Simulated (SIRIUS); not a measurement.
## Li2S: 7 runs along one coordinate

System: Li2S (3 atoms in the cell).
Method: Kohn-Sham DFT of a periodic cell, PBE, dojo-sr-pbe-0.4.1-standard, no spin polarisation (SIRIUS 7.10.0).

The 7 runs differ only in the geometry, by an even scaling of the cell at fixed fractional positions. The structure derives from an entry of the Crystallography Open Database.

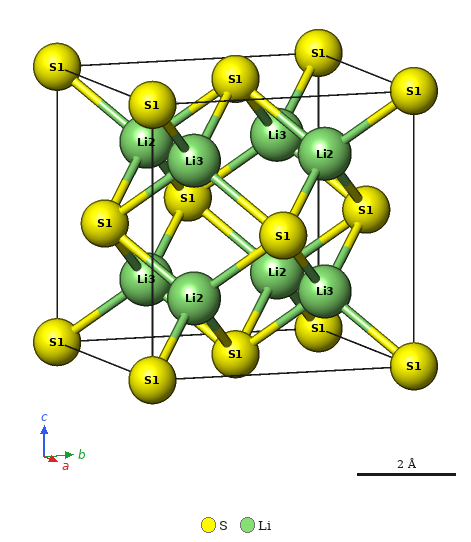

Figure 1. The structure of run 4 (ball-and-stick view of the cell 4 times as large as that of the calculation, set on its symmetry axes, seen slightly off an axis; atoms are numbered from 1 in the order of the input).

## Input of run 4
```
{
  "control": {
    "processing_unit": "cpu",
    "verbosity": 2,
    "num_bands_to_print": 13,
    "print_forces": true,
    "print_stress": true
  },
  "parameters": {
    "electronic_structure_method": "pseudopotential",
    "xc_functionals": ["XC_GGA_X_PBE", "XC_GGA_C_PBE"],
    "gk_cutoff": 8.7,
    "pw_cutoff": 17.4,
    "ngridk": [8, 8, 8],
    "shiftk": [0, 0, 0],
    "smearing": "fermi_dirac",
    "smearing_width": 0.0018374661,
    "num_bands": 13,
    "num_mag_dims": 0,
    "num_dft_iter": 100,
    "energy_tol": 1e-08,
    "density_tol": 1e-06
  },
  "iterative_solver": {
    "type": "davidson",
    "min_tolerance": 1e-10
  },
  "mixer": {
    "type": "anderson",
    "beta": 0.7,
    "max_history": 8
  },
  "settings": {
    "tol_ne": 1e-10
  },
  "unit_cell": {
    "lattice_vectors": [
      [0.0, 5.375325961498, 5.375325961498],
      [5.375325961498, 0.0, 5.375325961498],
      [5.375325961498, 5.375325961498, 0.0]
    ],
    "atom_coordinate_units": "lattice",
    "atom_types": ["S", "Li"],
    "atom_files": {
      "Li": "Li.json",
      "S": "S.json"
    },
    "atoms": {
      "S": [
        [0.0, 0.0, 0.0]
      ],
      "Li": [
        [0.75, 0.75, 0.75],
        [0.25, 0.25, 0.25]
      ]
    }
  }
}
```

Command:
```bash
upf_to_json Li.upf
upf_to_json S.upf
OMP_NUM_THREADS=1 sirius.scf --input=sirius.json --output=out.json --task=0
```

Run 6 differs from it as follows:
```diff
-      [0.0, 5.375325961498, 5.375325961498],
-      [5.375325961498, 0.0, 5.375325961498],
-      [5.375325961498, 5.375325961498, 0.0]
+      [0.0, 5.446062046554, 5.446062046554],
+      [5.446062046554, 0.0, 5.446062046554],
+      [5.446062046554, 5.446062046554, 0.0]
```

## Results, with one run withheld

```tsv
run	volume per atom (Å³)	free energy per atom, from the lowest run given (meV)	pressure (GPa)	gap on the mesh (eV)
1	14.423	10.14	3.29	3.34
2	14.730	4.86	2.22	3.36
3	15.037	1.54	1.25	3.38
4	15.344	0.00	0.36	3.39
5	15.650	0.07	−0.44	3.40
6	15.957	?	?	?
7	16.264	4.47	−1.83	3.42
```

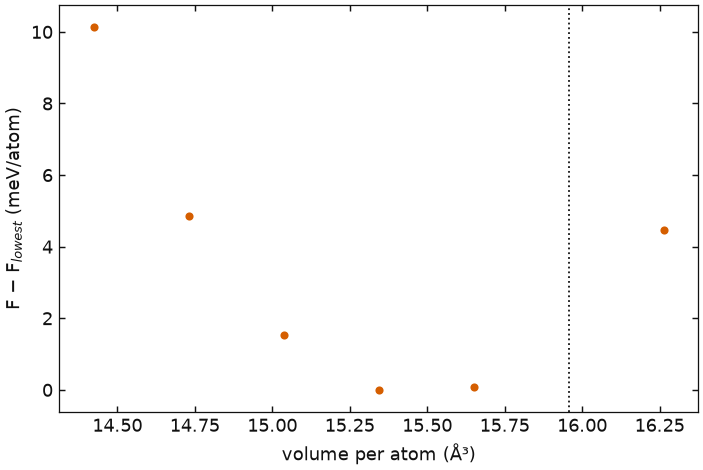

Figure 2. Free energy per atom of the runs given; the dotted line marks run 6.

Estimate the energy of run 6 from the others.

A cubic polynomial in V^(−2/3) (the Birch–Murnaghan form), fitted to the 6 runs given, misses them by under 0.01 meV per atom. With x = V^(−2/3) − 0.16282 Å⁻², it reads F = 0.41506 + 624.62 x + 1.701e+05 x² − 68924 x³ (meV per atom). At run 6 it gives 1.60 meV per atom, and the run itself gives 1.61. The slope of the fit gives a pressure −dF/dV of −1.16 GPa there, and the run prints −1.17 GPa. The fit has its minimum at 15.482 Å³ per atom, where V d²F/dV² gives 40.6 GPa: the bulk modulus at this level, since symmetry fixes the shape and the positions. The gap on the mesh goes, without turning, from 3.34 eV in run 1 to 3.42 eV in run 7; run 6 has 3.41 eV. These are gaps of this functional on this mesh, which can miss the band edges; they aren't the measured gap.

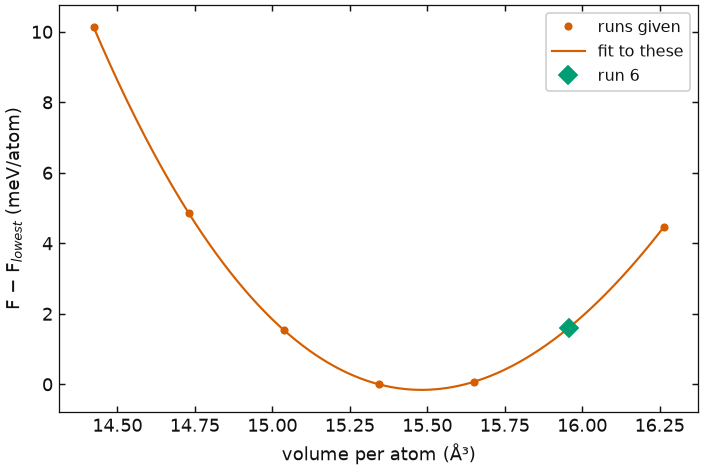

Figure 3. The fit and the withheld run.

## Some lines of the output (run 6)
```
[...]
[find] band gap (eV)                  :       3.41334460
[find] Efermi                         :       0.13185277
[find] Total energy                   :     -25.59441475 (Ha),     -51.18882950 (Ry)
[find] Free energy (E-TS)             :     -25.59441475 (Ha),     -51.18882950 (Ry)
[find] band gap (eV)                  :       3.41344132
[find] Efermi                         :       0.13185331
[find] band gap (eV)                  :       3.41339755
[find] Efermi                         :       0.13185235
[find] band gap (eV)                  :       3.41337749
[find] Efermi                         :       0.13185250
[find] band gap (eV)                  :       3.41337364
[find] band gap (eV)                  :       3.41337440
[find] band gap (eV)                  :       3.41337241
[find] Efermi                         :       0.13185252
```

Cost: 7 timed runs behind this (PBE single point; inputs of 3 atoms) took 38 to 41 s of wall time each (median 40 s), on one thread of Arm Neoverse V1. The hosts were shared, so the times are rough.
